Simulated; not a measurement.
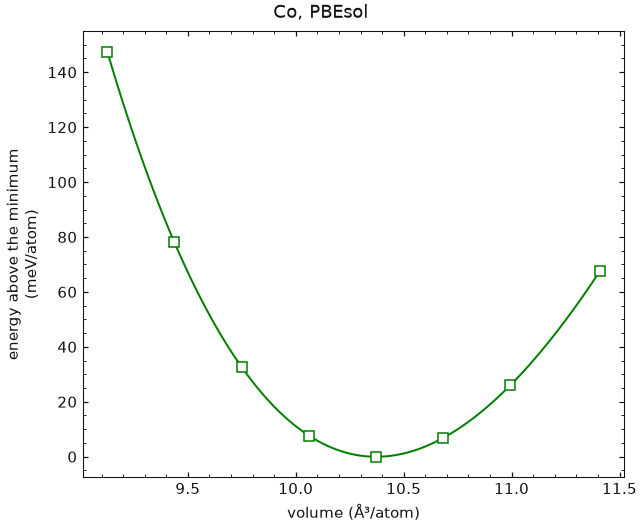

The figure shows the energy above the minimum against volume for Co, space group P6_3/mmc (No. 194).

Structure:
```
Co
1.0
     2.45642    0.00000    0.00000
    -1.22821    2.12732    0.00000
     0.00000    0.00000    3.96947
Co
2
Direct
  0.66667 0.33333 0.25001
  0.33333 0.66667 0.74999
```

Computed with an electronic-structure code: third-order Birch-Murnaghan fit to density functional energies at scaled volumes of the given relaxed cell, shape and atoms relaxed at each volume (as far as symmetry leaves them free); energies count from the fitted minimum; plane waves with PAW datasets, Γ-centred k mesh. Level: PBEsol, collinear spin. The state reached is ferromagnetic.

| setting | value |
| --- | --- |
| wave cutoff | 420 eV |
| k mesh | 18×18×10 |
| occupations | Gaussian |
| smearing width | 0.1 eV |

From this curve and the settings, what does the calculation give for the pressure and largest moment at the same points?

The pressure falls from 42.39 GPa at volume 9.127 Å³/atom to −18.92 GPa at 11.409 Å³/atom, and changes sign near 10.37 Å³/atom. The largest moment rises from 1.52 μB at volume 9.127 Å³/atom to 1.70 μB at 11.409 Å³/atom.

```tsv
volume (Å³/atom)	pressure (GPa)	largest moment (μB)
9.127	42.39	1.52
9.438	29.19	1.56
9.749	17.82	1.59
10.060	8.14	1.62
10.371	0.01	1.64
10.683	-6.85	1.66
10.994	-12.67	1.68
11.409	-18.92	1.70
```

Note: structure snapped to symmetry.

Wall times with 2 atoms in the input, where recorded: PBEsol fixed-volume relaxation (7 runs), 41 to 48 s each on one thread of Arm Neoverse V2; PBEsol cell relaxation, 4.4 min on one thread of Intel Xeon at 2.5 GHz (Skylake/Cascade Lake). This isn't a like-for-like benchmark. The hosts were shared, so the times are rough. The program was a development build.
